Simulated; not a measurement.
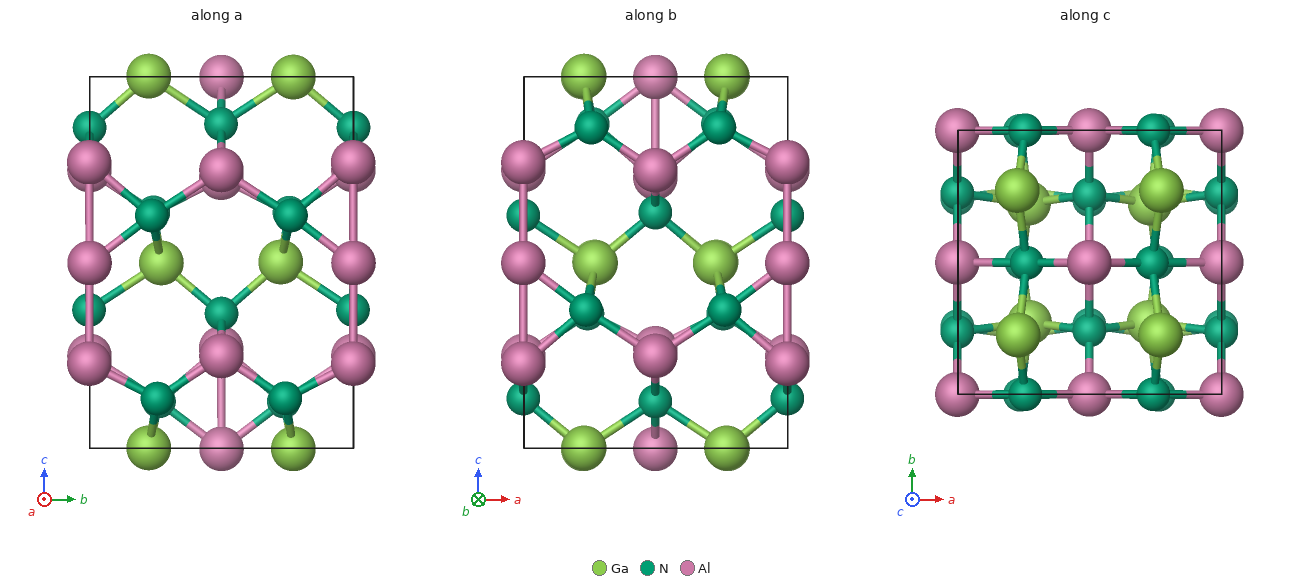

The crystal in a ball-and-stick representation, seen along the a axis, along the b axis and along the c axis. The drawn cell (a repeat of the simulation cell) is drawn as a box.

The composition is Al₅Ga₄N₈.

> What lies around Ga?

Each Ga has four N in a distorted tetrahedral arrangement. Some metal-metal contacts may not be counted.

> Describe the bonded network.

The bonds build a three-dimensional framework.

The structure was taken from a structure listed in the Materials Project, repeated into a supercell with a point defect put in. Later steps of the study changed the cell or its atoms. The atoms were relaxed in a fixed cell with DFT PBE, scalar-relativistic, plane waves, PAW.

The PBE relaxation behind this (17 atoms in its input) took 44 s on 4 threads of AMD EPYC 9R45 (Zen 5), with a peak memory of 0.81 GiB. The host was shared, and the program was a development build.
